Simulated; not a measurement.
System: BAs.

Input file:

```
crystal:
  lattice:
    - [0.0, 2.5250685107, 2.1463082341]
    - [2.5250685107, 0.0, 2.1463082341]
    - [2.5250685107, 2.5250685107, 0.0]
  atoms:
    - { symbol: B, position: [0.0, 0.0, 0.0] }
    - { symbol: As, position: [0.75, 0.75, 0.75] }
basis:
  ecutwfc: 500
kpoints:
  mp_grid: { grid: [12, 12, 12] }
hamiltonian:
  xc: r2scan
scf:
  occupations: { method: gaussian, width: 0.05 }
output:
  forces: true
  stress: true
  eigenvalues: true
  write_density: true
  write_potential: true
  elf: true
  volumetric_format: npy
```

Run with:

```sh
dft run input.yaml --threads 1 --pin off --max-ram 2560MiB --backend cpu --events-out ev --progress --plain --runs-dir out
```

Below, planes, directions and counts refer to the conventional cell (a = 3.57 Å, b = 3.57 Å, c = 4.29 Å, α = 90.00°, β = 90.00°, γ = 90.00°).

Space group I-4m2.

The calculation used an electronic-structure code, DFT r2SCAN, scalar-relativistic, plane waves, PAW.

What will maps of the valence pseudo-density and electron localisation function show?

Answer. B–As (2.08 Å): the density is about 0.78 e/Å³ at the midpoint; the ELF peaks at about 0.90 between the atoms.

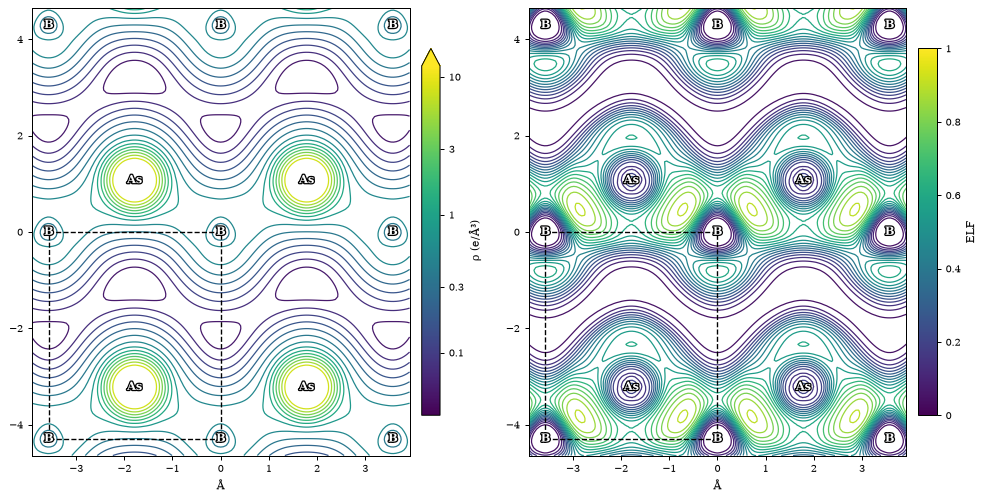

Computed valence pseudo-density and electron localisation function on the (010) plane of the conventional cell, in this order. 

Run time: the r2SCAN single point behind this (2 atoms in its input) needed 29 s of wall time on one thread of Intel Xeon at 2.5 GHz (Skylake/Cascade Lake), with a peak memory of 0.46 GiB. The host was shared, and the program was a development build.
